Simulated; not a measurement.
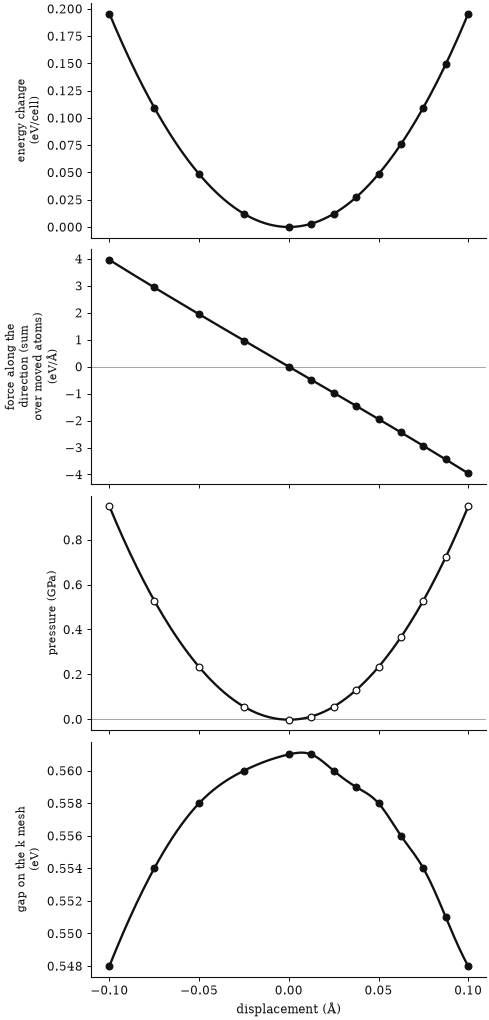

The plot gives the computed energy change, force along the direction (sum over moved atoms), pressure and gap on the k mesh against displacement for Cu₂O, space group Pn-3m (No. 224).

Structure:
```xyz
6
Lattice="4.2224 0.0000 0.0000 0.0000 4.2224 0.0000 0.0000 0.0000 4.2224" Properties=species:S:1:pos:R:3 pbc="T T T"
Cu    1.0556    1.0556    1.0556
Cu    1.0556    3.1668    3.1668
Cu    3.1668    3.1668    1.0556
Cu    3.1668    1.0556    3.1668
O     0.0000    0.0000    0.0000
O     2.1112    2.1112    2.1112
```

Computed with an electronic-structure code: all atoms of one element of a crystal moved along a line, all else fixed, by plane-wave density functional theory with PAW datasets, free energies less that of the undisturbed cell, pressure positive in compression; scalar-relativistic. Level: PBEsol, no spin polarisation.

wave cutoff 420 eV; k mesh 8×8×8; occupations Gaussian; smearing width 0.05 eV; k shift (0, 0, 0) (mesh steps); start relaxed; moved element O; direction (0.5774, 0.5774, 0.5774) (Cartesian unit vector).

The points at displacement −0.075, −0.025, 0.05 and 0.1 follow from computed ones by symmetry.

Is the given structure stable along this path?

Yes: the energy rises on both sides of the starting structure, which is therefore a minimum along this path.

How does the force along the direction (sum over moved atoms) vary with displacement?

It falls from 3.96 eV/Å at displacement −0.1000 Å to −3.96 eV/Å at 0.1000 Å, and changes sign near 0.000 Å.

Read off the course of the pressure.

It goes from 0.949 GPa at displacement −0.1000 Å to 0.949 GPa at 0.1000 Å, not monotonically, with a low of −0.002 GPa at 0.0000 Å.

What happens to the gap?

It stays open and runs from 0.548 eV at displacement −0.1000 Å to 0.548 eV at 0.1000 Å, with its largest value, 0.561 eV, at 0.0000 Å.

What does the calculation give for the harmonic force constant k (E = k x²/2 near the start)?

38.7 eV/Å².

Cost: 9 of the runs behind this (PBEsol single point; inputs of 6 atoms) needed 8.2 to 25 s of wall time each (median 17 s), on one thread of virtual AMD Turin (Zen 5). Launch command: `dft run input.yaml --threads 1 --pin off --max-ram 2560MiB --backend cpu --events-out ev --progress --plain --runs-dir out`. The hosts were shared, so the times are rough. The program was a development build.
